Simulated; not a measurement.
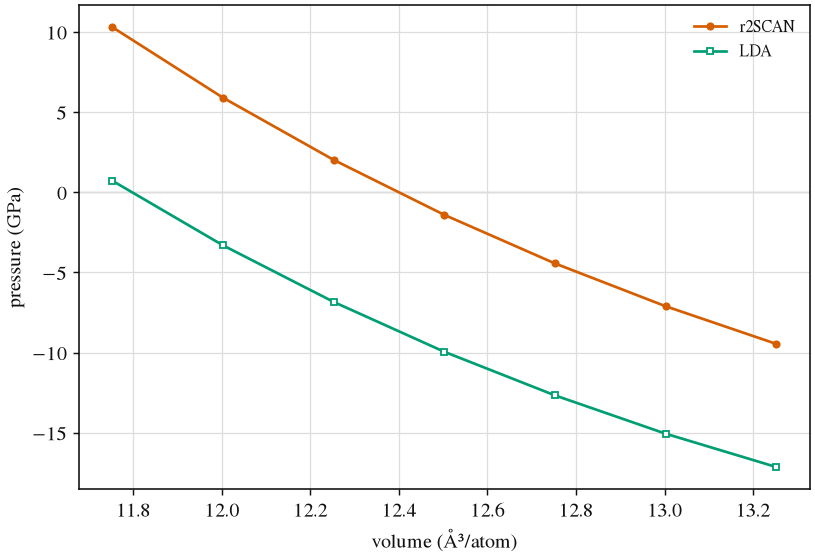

The picture above shows the pressure against volume, with one curve for each functional, for Cu₃Pd (space group P4/mmm).

Calculation: plane-wave DFT, no spin polarisation; energies at scaled volumes of the given cell, shape and fractions fixed, counted from the fit's minimum, third-order Birch-Murnaghan fit. All runs: no spin polarisation.

k mesh 7×7×7; occupations Fermi–Dirac; smearing width 0.05 eV; potentials built-in PAW.

Settings that differ: r2SCAN: density cutoff 2000 eV, wave cutoff 500 eV; LDA: density cutoff 1680 eV, wave cutoff 420 eV.

Q: Order the curves by fitted equilibrium volume, smallest first.

A: LDA 11.795, r2SCAN 12.396 Å³/atom.

Q: Order the curves by fitted bulk modulus, smallest first.

A: r2SCAN 168.3, LDA 198.2 GPa.

Limits of the calculation: the fit and the printed pressures may not fully agree, or the minimum may lie near the end of the range (LDA); the atomic fractions, and in a volume scan the shape, are frozen while scaling, which makes layered, chain and framework solids too stiff.

The computed values:

r2SCAN:
| volume (Å³/atom) | pressure (GPa) |
| --- | --- |
| 11.75 | 10.30 |
| 12.00 | 5.90 |
| 12.25 | 2.02 |
| 12.50 | −1.41 |
| 12.75 | −4.44 |
| 13.00 | −7.11 |
| 13.25 | −9.46 |

LDA:
| volume (Å³/atom) | pressure (GPa) |
| --- | --- |
| 11.75 | 0.72 |
| 12.00 | −3.31 |
| 12.25 | −6.84 |
| 12.50 | −9.95 |
| 12.75 | −12.67 |
| 13.00 | −15.06 |
| 13.25 | −17.14 |

Wall time of the runs with 4 atoms in the input: LDA single point (7 runs), 3.1 to 4.5 s each; r2SCAN single point (7 runs), 8.3 to 11 s each; LDA equation of state, 24 s; r2SCAN equation of state, 69 s. They ran on 2 threads of Arm Neoverse V1. This isn't a like-for-like benchmark. The hosts were shared, and the program was a development build.
